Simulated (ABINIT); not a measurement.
## Phonon calculation of AgB₂ (part 1 of 2)

- system: AgB₂ (3 atoms in the cell)
- method: Kohn-Sham DFT of a periodic cell, PBEsol, spin-orbit coupling, JTH PAW PBE v2.0, no spin polarisation (ABINIT 10.8.3)

The structure derives from an entry of the Crystallography Open Database. Some settings of this run were made unusual or wrong on purpose.

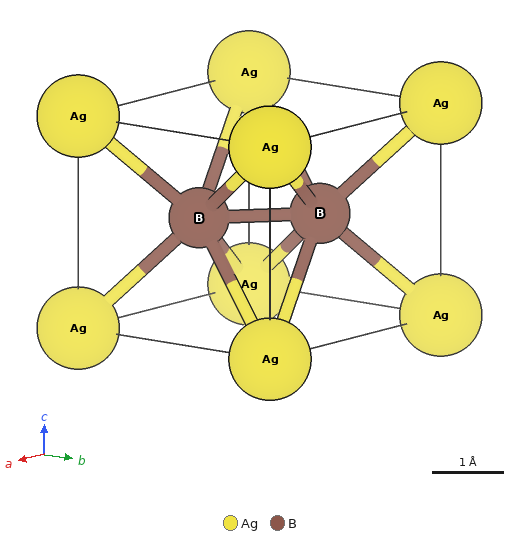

**Figure 1.** The structure (ball-and-stick view of the cell of the calculation, seen at an oblique angle). Near neighbours in the crystal (not all of them lie inside the picture): Ag has 12 B at 2.37 Å; B has 6 Ag at 2.37 Å and 3 B at 1.73 Å.

Input
```
# Datasets
ndtset 2

# Pseudopotentials
pp_dirpath "./"
pseudos "Ag.GGA_PBE-JTH.xml, B.GGA_PBE-JTH.xml"

# Structure
acell 3.0 3.0 3.24 Angstrom
rprim
     1.0000000000     0.0000000000     0.0000000000
    -0.5000000000     0.8660254038     0.0000000000
     0.0000000000     0.0000000000     1.0000000000
ntypat 2
znucl 47 5
natom 3
typat 1 2 2
xred
            0.0            0.0            0.0
            2/3            1/3            1/2
            1/3            2/3            1/2

# Plane-wave basis
ecut 13.0
pawecutdg 26.0
pawxcdev 0

# k points
ngkpt 2 2 2
nshiftk 1
shiftk 0.0 0.0 0.0

# Exchange and correlation
ixc -116133

# Bands and occupations
nband 30
occopt 3
tsmear 0.05 eV

# Spin
nspinor 2
nspden 1
pawspnorb 1

# SCF cycle
nstep 60

# Output
prteig 0
prtebands 0
prtwf 0
prtden 0
prtpot 0

# Dataset 1: ground state
kptopt1 4
tolvrs1 1.0e-11
prtwf1 1
tolwfr1 1.0e-14
nbdbuf1 4
nline1 6

# Dataset 2: response at q = 0 to atomic displacements
rfphon2 1
rfatpol2 1 3
rfdir2 1 1 1
getwfk2 1
kptopt2 3
nqpt2 1
qpt2 0.0 0.0 0.0
tolvrs2 1.0e-9
```

File mrgddb.in
```
merged_DDB
AgB2
2
runo_DS1_DDB
runo_DS2_DDB
```

File anaddb.abi
```
ddb_filepath "merged_DDB"
output_file "anaddb.abo"
outdata_prefix "ana"
asr 2
chneut 0
dipdip 0
dieflag 0
enunit 0
eivec 1
nph1l 1
qph1l 0.0 0.0 0.0 1.0
```

Hardware: 1 thread of Arm Neoverse V1, 24 GiB of memory available, shared host.

Launched with:
```bash
abinit run.abi > log 2>&1
mrgddb < mrgddb.in > mrgddb.log 2>&1
anaddb anaddb.abi > anaddb.log 2>&1
```

What the program printed
```
.Version 10.8.3 of ABINIT
 DATASET    1 : space group P6 2 2 (#177); Bravais hP (primitive hexag.)
================================================================================
 Values of the parameters that define the memory need for DATASET  1.
     intxc =       0    ionmov =       0      iscf =      17    lmnmax =      18
     lnmax =       6     mgfft =      20  mpssoang =       3    mqgrid =    3001
     natom =       3  nloc_mem =       2    nspden =       1   nspinor =       2
    nsppol =       1      nsym =      12    n1xccc =       1    ntypat =       2
    occopt =       3   xclevel =       2
       mpw =         387          nfft =        8000          nkpt =           4
 PAW method is used; the additional fine FFT grid is defined by:
   mgfftf=        30    nfftf =     27000
================================================================================
================================================================================

 DATASET    2 : space group P6 2 2 (#177); Bravais hP (primitive hexag.)
================================================================================
 Values of the parameters that define the memory need for DATASET  2 (RF).
     intxc =       0      iscf =       7    lmnmax =      18     lnmax =       6
     mgfft =      20  mpssoang =       3    mqgrid =    3001     natom =       3
  nloc_mem =       2    nspden =       1   nspinor =       2    nsppol =       1
      nsym =      12    n1xccc =       1    ntypat =       2    occopt =       3
   xclevel =       2
      nfft =        8000          nkpt =           8
================================================================================
================================================================================

--------------------------------------------------------------------------------
------------- Echo of variables that govern the present computation ------------
--------------------------------------------------------------------------------
 -outvars: echo values of preprocessed input variables --------
            acell      5.6691783777E+00  5.6691783777E+00  6.1227126479E+00 Bohr
              amu      1.07868200E+02  1.08110000E+01
             ecut      1.30000000E+01 Hartree
           getwfk1          0
           getwfk2          1
             iscf1         17
             iscf2          7
              ixc     -116133
           jdtset        1    2
           kptopt1          4
           kptopt2          3
         kptrlatt        2    0    0      0    2    0      0    0    2
          kptrlen      1.13383568E+01
            natom           3
            nband1         30
            nband2         30
           nbdbuf           4
           ndtset           2
            ngfft          20      20      20
          ngfftdg          30      30      30
             nkpt1          4
             nkpt2          8
            nline1          6
            nline2          4
             nqpt1          0
             nqpt2          1
          nspinor           2
            nstep          60
             nsym          12
           ntypat           2
           occopt           3
        optdriver1          0
        optdriver2          1
        pawcpxocc           2
        pawecutdg      2.60000000E+01 Hartree
        pawspnorb           1
         pawxcdev           0
           prtden           0
        prtebands           0
           prteig           0
            prtwf1          1
            prtwf2          0
           rfphon1          0
           rfphon2          1
            rprim      1.0000000000E+00  0.0000000000E+00  0.0000000000E+00
                      -5.0000000000E-01  8.6602540380E-01  0.0000000000E+00
                       0.0000000000E+00  0.0000000000E+00  1.0000000000E+00
          spgroup         177
           tolvrs1     1.00000000E-11
           tolvrs2     1.00000000E-09
           tolwfr1     1.00000000E-14
           tolwfr2     0.00000000E+00
           tsmear      1.83746611E-03 Hartree
            typat      1  2  2
           useylm           1
           xangst      0.0000000000E+00  0.0000000000E+00  0.0000000000E+00
                       1.5000000000E+00  8.6602540380E-01  1.6200000000E+00
                       2.2822811869E-17  1.7320508076E+00  1.6200000000E+00
            xcart      0.0000000000E+00  0.0000000000E+00  0.0000000000E+00
                       2.8345891889E+00  1.6365508313E+00  3.0613563240E+00
                       4.3128863856E-17  3.2731016625E+00  3.0613563240E+00
             xred      0.0000000000E+00  0.0000000000E+00  0.0000000000E+00
                       6.6666666667E-01  3.3333333333E-01  5.0000000000E-01
                       3.3333333333E-01  6.6666666667E-01  5.0000000000E-01
            znucl       47.00000    5.00000

================================================================================

 chkinp: Checking input parameters for consistency, jdtset=   1.

 chkinp: Checking input parameters for consistency, jdtset=   2.

================================================================================
== DATASET  1 ==================================================================

--- !DatasetInfo
iteration_state: {dtset: 1, }
dimensions: {natom: 3, nkpt: 4, mband: 30, nsppol: 1, nspinor: 2, nspden: 1, mpw: 387, }
cutoff_energies: {ecut:  13.0, pawecutdg:  26.0, }
electrons: {nelect:   1.70000000E+01, charge:   0.00000000E+00, occopt:   3.00000000E+00, tsmear:   1.83746611E-03, }
meta: {optdriver: 0, ionmov: 0, optcell: 0, iscf: 17, paral_kgb: 0, }
...

 Real(R)+Recip(G) space primitive vectors, cartesian coordinates (Bohr,Bohr^-1):
 R(1)=  5.6691784  0.0000000  0.0000000  G(1)=  0.1763924  0.1018402  0.0000000
 R(2)= -2.8345892  4.9096525  0.0000000  G(2)=  0.0000000  0.2036804  0.0000000
 R(3)=  0.0000000  0.0000000  6.1227126  G(3)=  0.0000000  0.0000000  0.1633263
 Unit cell volume ucvol=  1.7041772E+02 bohr^3
 Angles (23,13,12)=  9.00000000E+01  9.00000000E+01  1.20000000E+02 degrees

 Coarse grid specifications (used for wave-functions):

 getcut: wavevector=  0.0000  0.0000  0.0000  ngfft=  20  20  20
         ecut(hartree)=     13.000   => boxcut(ratio)=   2.01256

 Fine grid specifications (used for densities):

 getcut: wavevector=  0.0000  0.0000  0.0000  ngfft=  30  30  30
         ecut(hartree)=     26.000   => boxcut(ratio)=   2.13464

--- Pseudopotential description ------------------------------------------------
- pspini: atom type   1  psp file is ./Ag.GGA_PBE-JTH.xml
 Pseudopotential format is: paw10
 basis_size (lnmax)=  6 (lmn_size= 18), orbitals=   0   0   1   1   2   2
 Spheres core radius: rc_sph= 2.51516130
 Shapefunction is BESSEL type: shapef(r,l)=aa(1,l)*jl(q(1,l)*r)+aa(2,l)*jl(q(2,l)*r)
 Radius for shape functions =  2.20290272
 Compensation charge density is not taken into account in XC energy/potential

- pspini: atom type   2  psp file is ./B.GGA_PBE-JTH.xml
 Pseudopotential format is: paw10
 basis_size (lnmax)=  4 (lmn_size=  8), orbitals=   0   0   1   1
 Spheres core radius: rc_sph= 1.70616958
 Shapefunction is SIN type: shapef(r)=[sin(pi*r/rshp)/(pi*r/rshp)]**2
 Radius for shape functions =  1.40269776
 Compensation charge density is not taken into account in XC energy/potential

   8.30096075E+02                                ecore*ucvol(ha*bohr**3)
--------------------------------------------------------------------------------

================================================================================

--- !BeginCycle
iteration_state: {dtset: 1, }
solver: {iscf: 17, nstep: 60, nline: 6, wfoptalg: 10, }
tolerances: {tolwfr: 1.00E-14, tolvrs: 1.00E-11, }
...

     iter   Etot(hartree)      deltaE(h)  residm     nres2
 ETOT  1  -43.858808387610    -4.386E+01 3.764E-01 1.787E+01
 ETOT  2  -43.848113542265     1.069E-02 5.109E-05 4.077E+00
 ETOT  3  -43.814489133818     3.362E-02 3.463E-03 1.619E-01
 ETOT  4  -43.813715961174     7.732E-04 5.118E-05 4.522E-02
 ETOT  5  -43.813465227351     2.507E-04 1.698E-05 1.843E-03
 ETOT  6  -43.813455144845     1.008E-05 4.762E-07 1.449E-04
 ETOT  7  -43.813454566321     5.785E-07 4.433E-08 2.647E-05
 ETOT  8  -43.813454445233     1.211E-07 5.195E-09 4.108E-07
 ETOT  9  -43.813454445183     5.021E-11 3.264E-10 3.030E-07
 ETOT 10  -43.813454443618     1.565E-09 1.469E-10 3.523E-09
 ETOT 11  -43.813454443619    -6.253E-13 2.289E-12 2.930E-10
 ETOT 12  -43.813454443621    -2.892E-12 4.545E-14 4.511E-11
 ETOT 13  -43.813454443622    -4.619E-13 9.792E-15 4.463E-13

 At SCF step   13  max residual=  9.79E-15 < tolwfr=  1.00E-14 AND nres2   =  4.46E-13 < tolvrs=  1.00E-11 =>converged.

 Cartesian components of stress tensor (hartree/bohr^3)
  sigma(1 1)= -1.65645742E-03  sigma(3 2)=  0.00000000E+00
  sigma(2 2)= -1.65645742E-03  sigma(3 1)=  0.00000000E+00
  sigma(3 3)= -2.03906158E-03  sigma(2 1)=  0.00000000E+00

--- !ResultsGS
iteration_state: {dtset: 1, }
comment   : Summary of ground state results
lattice_vectors:
- [  5.6691784,   0.0000000,   0.0000000, ]
- [ -2.8345892,   4.9096525,   0.0000000, ]
- [  0.0000000,   0.0000000,   6.1227126, ]
lattice_lengths: [   5.66918,    5.66918,    6.12271, ]
lattice_angles: [ 90.000,  90.000, 120.000, ] # degrees, (23, 13, 12)
lattice_volume:   1.7041772E+02
convergence: {deltae: -4.619E-13, res2:  4.463E-13, residm:  9.792E-15, diffor: null, }
etotal    :  -4.38134544E+01
entropy   :   0.00000000E+00
fermie    :   3.28555417E-01
cartesian_stress_tensor: # hartree/bohr^3
- [ -1.65645742E-03,   0.00000000E+00,   0.00000000E+00, ]
- [  0.00000000E+00,  -1.65645742E-03,   0.00000000E+00, ]
- [  0.00000000E+00,   0.00000000E+00,  -2.03906158E-03, ]
pressure_GPa:   5.2487E+01
xred      :
- [  0.0000E+00,   0.0000E+00,   0.0000E+00, Ag]
- [  6.6667E-01,   3.3333E-01,   5.0000E-01,  B]
- [  3.3333E-01,   6.6667E-01,   5.0000E-01,  B]
cartesian_forces: # hartree/bohr
- [ -0.00000000E+00,  -0.00000000E+00,  -0.00000000E+00, ]
- [ -0.00000000E+00,  -0.00000000E+00,  -0.00000000E+00, ]
- [ -0.00000000E+00,  -0.00000000E+00,  -0.00000000E+00, ]
force_length_stats: {min:   0.00000000E+00, max:   0.00000000E+00, mean:   0.00000000E+00, }
...

 Integrated electronic density in atomic spheres:
 ------------------------------------------------
 Atom  Sphere_radius  Integrated_density
    1        2.51516         10.23236628
    2        1.70617          1.93867927
    3        1.70617          1.93867927

================================================================================

 ----iterations are completed or convergence reached----

 Mean square residual over all n,k,spin=   51.096E-16; max=  97.920E-16
 reduced coordinates (array xred) for    3 atoms
       0.000000000000      0.000000000000      0.000000000000
       0.666666666667      0.333333333333      0.500000000000
       0.333333333333      0.666666666667      0.500000000000
 rms dE/dt=  0.0000E+00; max dE/dt=  0.0000E+00; dE/dt below (all hartree)
    1       0.000000000000      0.000000000000      0.000000000000
    2       0.000000000000      0.000000000000      0.000000000000
    3       0.000000000000      0.000000000000      0.000000000000

 cartesian coordinates (angstrom) at end:
    1      0.00000000000000     0.00000000000000     0.00000000000000
    2      1.50000000000000     0.86602540380000     1.62000000000000
    3      0.00000000000000     1.73205080760000     1.62000000000000

 cartesian forces (hartree/bohr) at end:
    1     -0.00000000000000    -0.00000000000000    -0.00000000000000
    2     -0.00000000000000    -0.00000000000000    -0.00000000000000
    3     -0.00000000000000    -0.00000000000000    -0.00000000000000
 frms,max,avg= 0.0000000E+00 0.0000000E+00   0.000E+00  0.000E+00  0.000E+00 h/b

 cartesian forces (eV/Angstrom) at end:
    1     -0.00000000000000    -0.00000000000000    -0.00000000000000
    2     -0.00000000000000    -0.00000000000000    -0.00000000000000
    3     -0.00000000000000    -0.00000000000000    -0.00000000000000
 frms,max,avg= 0.0000000E+00 0.0000000E+00   0.000E+00  0.000E+00  0.000E+00 e/A
 length scales=  5.669178377723  5.669178377723  6.122712647941 bohr
              =  3.000000000000  3.000000000000  3.240000000000 angstroms
 Fermi (or HOMO) energy (hartree) =   0.32856   Average Vxc (hartree)=  -0.49500
 Eigenvalues (hartree) for nkpt=   4  k points:
 kpt#   1, nband= 30, wtk=  0.12500, kpt=  0.0000  0.0000  0.0000 (reduced coord)
  -0.23705   -0.23705    0.03616    0.03616    0.04917    0.04917    0.06283    0.06283
   0.11371    0.11371    0.12214    0.12214    0.17427    0.17427    0.33210    0.33210
   0.33604    0.33604    0.49670    0.49670    0.50178    0.50178    0.50518    0.50518
   0.56406    0.56406    0.65816    0.65816    0.90787    0.90787
      occupation numbers for kpt#   1
   1.00000    1.00000    1.00000    1.00000    1.00000    1.00000    1.00000    1.00000
   1.00000    1.00000    1.00000    1.00000    1.00000    1.00000    0.12684    0.12684
   0.01671    0.01671    0.00000    0.00000    0.00000    0.00000    0.00000    0.00000
   0.00000    0.00000    0.00000    0.00000    0.00000    0.00000
 prteigrs : prtvol=0 or 1, do not print more k-points.
```
